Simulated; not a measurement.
# SiO2 (I4_122): a series of runs

Aim: see how the results for SiO2 move with the level of theory and the settings. Levels: PBEsol, LDA, r2SCAN. Tasks: band structure.

All numbers are computed with an electronic-structure code; they aren't measurements. Logs are shortened: lines on timing, memory, paths and dates and some standing lists are left out, and cuts for length are marked.

**1. The crystal as given**

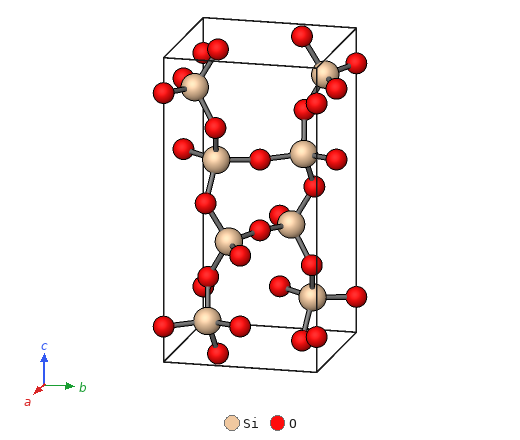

The structure, seen slightly off an axis (silicon light orange, oxygen red).

The cell comes from a database or a generator and needn't be the stable form of this composition.

**2. Band structure, PBEsol**

Input file input.yaml:

```yaml
crystal:
  lattice:
    - [-2.837898, 2.837898, 5.66021]
    - [2.837898, -2.837898, 5.66021]
    - [2.837898, 2.837898, -5.66021]
  atoms:
    - { symbol: Si, position: [0.875, 0.263618, 0.888618] }
    - { symbol: Si, position: [0.013618, 0.625, 0.888618] }
    - { symbol: Si, position: [0.736382, 0.125, 0.111382] }
    - { symbol: Si, position: [0.375, 0.986382, 0.111382] }
    - { symbol: O, position: [0.633727, 0.133727, 0.5] }
    - { symbol: O, position: [0.467877, 0.967877, 0.935754] }
    - { symbol: O, position: [0.032123, 0.532123, 0.064246] }
    - { symbol: O, position: [0.116273, 0.116273, 0.0] }
    - { symbol: O, position: [0.883727, 0.883727, 0.0] }
    - { symbol: O, position: [0.866273, 0.366273, 0.5] }
    - { symbol: O, position: [0.282123, 0.717877, 0.0] }
    - { symbol: O, position: [0.717877, 0.282123, 0.0] }
hamiltonian:
  xc: pbesol
  pseudopotentials: { kind: paw }
kpoints:
  mp_grid: { grid: [7, 7, 7] }
  band_path:
    path:
      - [[0.0, 0.0, 0.0], [0.0, 0.0, 0.5], [-0.1256893498, 0.1256893498, 0.5], [-0.3128446749, 0.3128446749, 0.3128446749], [0.0, 0.0, 0.0], [0.5, 0.5, -0.5], [0.3128446749, 0.6871553251, -0.3128446749], [0.0, 0.5, 0.0], [0.25, 0.25, 0.25], [0.5, 0.5, -0.1256893498], [0.5, 0.5, -0.5]]
      - [[0.0, 0.0, 0.5], [0.25, 0.25, 0.25]]
    npoints: 10
scf:
  occupations: { method: fermi_dirac, width: 0.05 }
  n_extra_bands: 30
output:
  forces: true
  stress: true
  eigenvalues: true
  fatbands: true
```

Potentials or basis: built-in PAW.

Started as:

```
$ dft run input.yaml --threads 4 --pin off --max-ram 11264MiB --backend cpu --events-out ev --progress --plain --runs-dir out
```

Log:

```text
Warning: RAYON_NUM_THREADS=4 ignored (pool sized by the plan → 4); use --threads N
scf.n_extra_bands = 30 over 32 filled bands (N_el = 64.0): the run solves 62 bands
Engine: dft, aarch64-unknown-linux-gnu
Pseudopotentials: kind: paw
Pseudopotential: Si, paw, valence charge 4, recommended cutoff 420 eV (normal), Si.paw
Pseudopotential: O, paw, valence charge 6, recommended cutoff 420 eV (normal), O.paw
Functional definition: PBEsol
  exchange = pbesol_x
  correlation = pbesol_c
Crystal: 12 atoms, lattice volume = 182.342 Å³
Basis set: ecut = 420 eV, 3571 PW (Γ), exchange–correlation on 96×96×96 points (8 copies of the dense FFT grid, shifted against one another)
Bands: 62, of which v1, the nominal top of the filled ones, is band 32 counted from 1 (31 counted from 0)
Symmetry: 8 space group operations
Space group: I4122 (ITA 98), of the structure as read, at distance tolerance 5.7e-5 Å
k-points: 40 of 343 (time reversal used)
Non-local potential: Si, projectors of the file, l = 0: 2, l = 1: 2, l = 2: 2
Non-local potential: O, projectors of the file, l = 0: 2, l = 1: 2, l = 2: 1
PAW form: soft (Blöchl's): semilocal exchange-correlation on the pseudo side does not see the compensation charge
PAW frozen core: Si, regenerated for the run's functional, and the local potential with it (the file was generated under x = pbe(κ = 0.804, μ = 0.2195149727645171), c = pbe(β = 0.06672455060314922))
PAW frozen core: O, regenerated for the run's functional, and the local potential with it (the file was generated under x = pbe(κ = 0.804, μ = 0.2195149727645171), c = pbe(β = 0.06672455060314922))
PAW one-centre angular grid: Si, 110 points (default); XC on 64 Gauss nodes
PAW one-centre angular grid: O, 110 points (default); XC on 64 Gauss nodes
Initial density: superposition of atomic densities (neutral atoms: chi_scale 0, normalization atom), corrected by the library's trained network
Initial wavefunctions: pseudopotential atomic-orbital guess
Functional: x = pbesol(κ = 0.804, μ = 0.12345679012345678), c = pbesol(β = 0.046)
SCF iter   1: F=—  HF=-6984.835663 eV  |F-HF|=—  |Δ(HF+E_count)|=         —  Δρ=1.14e-2  dr2=1.77e-1  ethr=1.77e-3  ⟨swp⟩=6.0  Hψ=12752  notcnv=0  defer=601
preconditioner: auto → Resta (q_TF=auto, 2.291 Å⁻¹)  ε∞=2.3  [insulator: Δε(μ)=4.689 eV  Ē_g=18.983 eV  σ=0.050 eV  W_gap=1.00  n_scr=36 (ndim 8)  ℏωp=22.0 eV  f_vac=0.266  D(μ)=0.00/eV (n_scr^D=0)  ε∞_Penn≈2.3]
SCF iter   2: F=—  HF=-6984.788069 eV  |F-HF|=—  |Δ(HF+E_count)|=   4.76e-2  Δρ=2.14e-3  dr2=3.52e-3  ethr=2.77e-4  ⟨swp⟩=2.5  Hψ=4134  notcnv=0  defer=924
SCF iter   3: F=—  HF=-6984.787955 eV  |F-HF|=—  |Δ(HF+E_count)|=   1.14e-4  Δρ=7.55e-4  dr2=5.67e-4  ethr=5.50e-6  ⟨swp⟩=2.0  Hψ=2539  notcnv=0  defer=924
SCF iter   4: F=—  HF=-6984.788445 eV  |F-HF|=—  |Δ(HF+E_count)|=   4.90e-4  Δρ=2.52e-4  dr2=8.50e-5  ethr=8.86e-7  ⟨swp⟩=2.2  Hψ=2453  notcnv=0  defer=924
SCF iter   5: F=—  HF=-6984.788416 eV  |F-HF|=—  |Δ(HF+E_count)|=   2.89e-5  Δρ=4.68e-5  dr2=3.82e-6  ethr=1.33e-7  ⟨swp⟩=2.0  Hψ=2495  notcnv=0  defer=924
SCF iter   6: F=—  HF=-6984.788424 eV  |F-HF|=—  |Δ(HF+E_count)|=   7.81e-6  Δρ=1.16e-5  dr2=2.55e-7  ethr=5.97e-9  ⟨swp⟩=2.1  Hψ=2423  notcnv=0  defer=924
SCF iter   7: F=-6984.788424 eV  HF=-6984.788424 eV  |F-HF|=3.40e-8  |Δ(HF+E_count)|=   7.21e-7  Δρ=2.51e-6  dr2=1.14e-8  ethr=1.56e-10  ⟨swp⟩=15.9  Hψ=17194  notcnv=0
SCF 1 converged in 7 iterations: F = -6984.788424 eV  dr2 = 1.14e-8
NSCF: frozen V_eff on 112 k-points
SCF converged after 7 iterations
Free energy (F): -6984.788424 eV
Harris-Foulkes:  -6984.788424 eV  (|F-HF|=3.40e-8)
Internal energy: -6984.788424 eV  (E = F + TS)
E sigma→0 (E₀):  -6984.788424 eV
Fermi energy:    3.676668 eV
--- Per-component energies (eV) ---
  E_band       = -376.228066
  E_kinetic    = 1599.634437
  E_local      = -4813.257425  (includes V_loc(G=0)·N_el)
  E_nonlocal   = 482.087102
  E_hartree    = 1799.851567
  E_xc         = -804.524444
  E_vxc        = -939.241425  (∫ρ·V_xc dr)
  E_paw        = -3222.733875  (= ΣΔE_a)
  E_vpaw       = -305.174930  (= ΣTr[D̂ρ^β])
  E_aug_tail   = 0.020486  (compensation charges beyond the density's cutoff)
  E_ewald      = -2026.274819
  E_core_change = 0.408546  (= ΣΔE_core)
  E_smearing   = -0.000000  (= −TS)
  E_closure    = 0.000000  (closes the sum)
  Σ components = -6984.788424   (vs F -6984.788424, Δ=0.00e0)
--- Forces (eV/Å), atoms counted from 1 ---
  atom   1  Si    -0.00362047     0.00000000     0.00000000
  atom   2  Si    -0.00000000    -0.00362047     0.00000000
  atom   3  Si    -0.00000000     0.00362047    -0.00000000
  atom   4  Si     0.00362047    -0.00000000    -0.00000000
  atom   5  O      0.00000000     0.00000000     0.01599495
  atom   6  O      0.13489018     0.13489018     0.00000000
  atom   7  O     -0.13489018    -0.13489018     0.00000000
  atom   8  O      0.00000000    -0.00000000    -0.01599495
  atom   9  O     -0.00000000     0.00000000     0.01599495
  atom  10  O     -0.00000000    -0.00000000    -0.01599495
  atom  11  O      0.13489018    -0.13489018     0.00000000
  atom  12  O     -0.13489018     0.13489018     0.00000000
  max |Σ_I F_I| component: 5.55e-17 eV/Å
--- Stress (GPa, compression-positive) ---
       -1.878104       0.000000       0.000000
        0.000000      -1.878104      -0.000000
        0.000000      -0.000000      -3.113822
  P = ⅓ Tr σ = -2.2900 GPa (-22.900 kbar)
--- Band table (eV; the first three rows and the last of 40) ---
  k-point 0: bands = ["-18.3842", "-17.0758", "-16.8401", "-16.8401", "-16.5618", "-16.4182", "-16.2746", "-15.8963", "-7.5649", "-7.5649", "-5.9046", "-4.8067", "-4.8067", "-4.0432", "-4.0432", "-3.9798", "-2.7637", "-2.1578", "-1.7278", "-1.3687", "-1.3687", "-0.9609", "-0.9609", "-0.8359", "-0.5897", "-0.5897", "-0.3061", "-0.2881", "0.5318", "0.5318", "0.9531", "1.2027", "6.0182", "8.3645", "8.3822", "10.0065", "10.0065", "10.3450", "10.5750", "10.6158", "10.7558", "11.7243", "11.7243", "12.0324", "12.3577", "12.3577", "13.6282", "13.6282", "13.6347", "13.8930", "14.2023", "14.9112", "14.9112", "15.5960", "16.2727", "16.8470", "17.0065", "17.0977", "17.0977", "17.6833", "17.9865", "17.9865"]
  k-point 1: bands = ["-18.3304", "-17.1754", "-16.9850", "-16.7841", "-16.4739", "-16.4105", "-16.2174", "-15.9222", "-7.5388", "-7.4154", "-6.1247", "-4.8883", "-4.6532", "-4.0938", "-4.0453", "-3.9149", "-2.7244", "-2.1885", "-1.6849", "-1.4804", "-1.3496", "-1.1276", "-0.9974", "-0.7782", "-0.7462", "-0.5686", "-0.2752", "0.0618", "0.4231", "0.4658", "0.9413", "1.1437", "6.3317", "8.5187", "8.6132", "9.9669", "10.0401", "10.3126", "10.3994", "10.6211", "10.8530", "11.6256", "11.8472", "12.1849", "12.2679", "12.3437", "13.1063", "13.4073", "13.7421", "13.8785", "13.9308", "14.6384", "15.3056", "15.6827", "16.0140", "16.7404", "16.8553", "17.1357", "17.2741", "17.6801", "17.8035", "17.8898"]
  k-point 2: bands = ["-18.1807", "-17.3183", "-17.2474", "-16.7321", "-16.4047", "-16.3435", "-16.0954", "-15.9937", "-7.4676", "-6.9951", "-6.5060", "-5.1771", "-4.4311", "-4.1753", "-4.0335", "-3.8011", "-2.6593", "-2.3425", "-1.7673", "-1.6124", "-1.2514", "-1.2361", "-1.0630", "-0.7110", "-0.6834", "-0.4508", "-0.2608", "0.0981", "0.2035", "0.6323", "0.7289", "1.1085", "7.0840", "8.8720", "9.2542", "9.8780", "10.1020", "10.2052", "10.2550", "10.5291", "11.1218", "11.4881", "11.8293", "12.0652", "12.0836", "12.1578", "12.5997", "13.1332", "13.4618", "13.5834", "14.3100", "14.5450", "15.0127", "15.6667", "15.8509", "16.4336", "16.5693", "17.2282", "17.2929", "17.6443", "17.7961", "18.1021"]
  k-point 39: bands = ["-17.9133", "-17.8641", "-17.2722", "-16.4456", "-16.4180", "-16.3623", "-15.9832", "-15.9664", "-8.3906", "-6.7775", "-5.4009", "-4.9718", "-4.9500", "-4.6464", "-4.3443", "-3.2997", "-2.5120", "-2.4939", "-1.5392", "-1.3749", "-1.3131", "-1.1525", "-1.0992", "-0.8159", "-0.6772", "-0.5730", "-0.0000", "0.1578", "0.2927", "0.6941", "0.7381", "0.8028", "7.6918", "7.8079", "9.0100", "9.0579", "9.1119", "9.9756", "10.0622", "10.1787", "10.4931", "10.8405", "12.0813", "12.0894", "13.2474", "13.3938", "13.7616", "14.1866", "14.2291", "14.3670", "14.5053", "14.8936", "15.2240", "15.5537", "15.7505", "15.9941", "16.1862", "16.5535", "17.0570", "17.0674", "18.2058", "18.6992"]
```

It took 50 s on 4 threads of Arm Neoverse V2, shared host; peak memory 0.95 GiB.

Results:

```yaml
Free_energy: -6984.7884 eV
Pressure: -2.3 GPa
Largest_force: 0.191 eV/Å
Band_gap_on_the_k_mesh: 4.82 eV, direct
Band_gap_along_the_path: 4.82 eV, direct
```

Forces on the atoms (eV/Å):
```
Si  -0.004  0.000  0.000
Si   0.000 -0.004  0.000
Si   0.000  0.004  0.000
Si   0.004  0.000  0.000
O    0.000  0.000  0.016
O    0.135  0.135  0.000
O   -0.135 -0.135  0.000
O    0.000  0.000 -0.016
O    0.000  0.000  0.016
O    0.000  0.000 -0.016
O    0.135 -0.135  0.000
O   -0.135  0.135  0.000
```

Stress tensor (GPa, compression positive):
```
-1.88  0.00  0.00
 0.00 -1.88  0.00
 0.00  0.00 -3.11
```

Levels at the corners of the path, in eV from the valence-band top:
```csv
point,band 28,band 29,band 30,band 31,band 32,band 33,band 34,band 35,band 36,band 37
Γ,-1.49,-0.67,-0.67,-0.25,0.00,4.82,7.16,7.18,8.80,8.80
X,-1.15,-1.14,-1.10,-0.45,-0.08,6.73,8.23,8.73,8.74,8.79
Y,-1.16,-1.05,-0.87,-0.46,-0.13,6.90,7.88,7.94,8.26,8.68
S,-1.14,-0.64,-0.54,-0.51,-0.31,6.66,7.18,7.34,8.00,8.62
Γ,-1.49,-0.67,-0.67,-0.25,0.00,4.82,7.16,7.18,8.80,8.80
Z,-1.19,-0.81,-0.50,-0.46,-0.46,6.43,6.43,7.78,7.78,8.01
S1,-1.14,-0.64,-0.54,-0.51,-0.31,6.66,7.18,7.34,8.00,8.62
N,-1.15,-0.67,-0.52,-0.46,-0.29,6.47,7.07,7.55,8.61,8.62
P,-1.24,-1.15,-1.15,-0.23,-0.23,7.40,7.40,8.39,8.39,8.97
Y1,-1.16,-1.05,-0.87,-0.46,-0.13,6.90,7.88,7.94,8.26,8.68
Z,-1.19,-0.81,-0.50,-0.46,-0.46,6.43,6.43,7.78,7.78,8.01
X,-1.15,-1.14,-1.10,-0.45,-0.08,6.73,8.23,8.73,8.74,8.79
P,-1.24,-1.15,-1.15,-0.23,-0.23,7.40,7.40,8.39,8.39,8.97
```

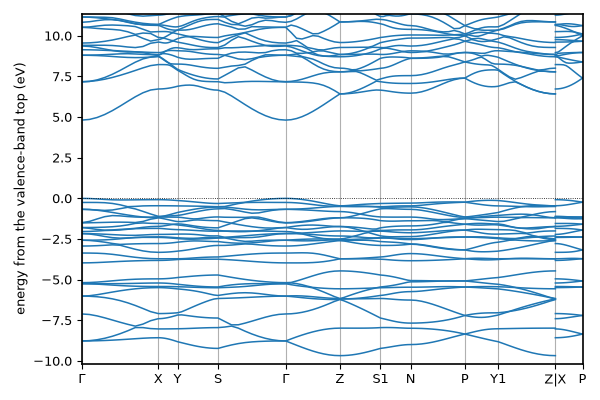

Bands along the path. Deeper bands lie below the picture.

Caveat: the pressure holds a Pulay correction of +0.5 GPa for the finite cutoff; the PAW data sets come from PBE, with cores solved anew for the run's functional, which leaves a small shift of forces and pressure.

(Part 1 of 2 ends here.)
